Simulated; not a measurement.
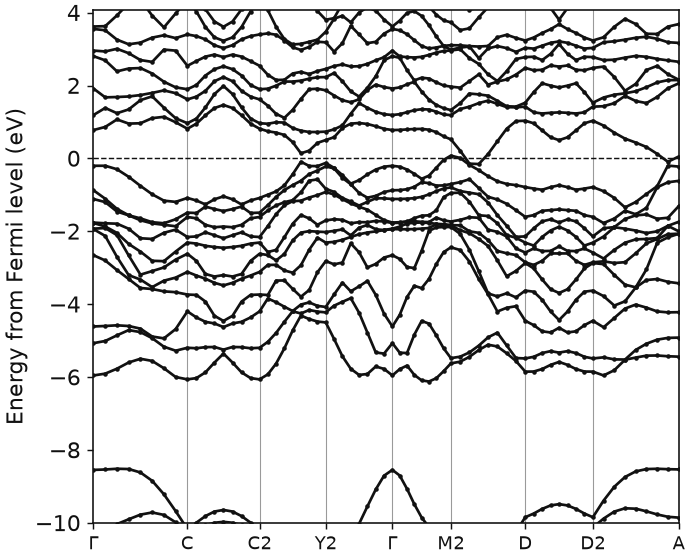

Band structure. Energies are counted from the Fermi level. The path runs straight from each named point to the next.

**Which of these calculations gave it?**
A. Ti3Au, space group Pm-3m, 4 atoms in the cell; PBE
B. ScF3, space group Pm-3m (No. 221), 4 atoms in the cell; PBE
C. NbAs2, space group C2/m, 6 atoms in the cell; PBE

C. A metal: bands cross the Fermi level along this path. The last band that the electron count would fill rises to 0.08 eV above the Fermi level at M2, leaving holes there, and the next band dips to 0.15 eV below it between M2 and D, holding electrons: an overlap of 0.23 eV, small enough to call it a semimetal. At C2 the nearest levels lie 1.08 eV below and 0.82 eV above the Fermi level.

Method: DFT, PBE, PAW with the program's default frozen-core files, scalar-relativistic, no spin polarisation, 9×9×4 k mesh, 420 eV cutoff.

Run times: 3 timed runs behind this (inputs of 4 to 6 atoms) needed 17 to 40 s of wall time each, on 1 to 2 threads (processor not recorded). The program was a development build.
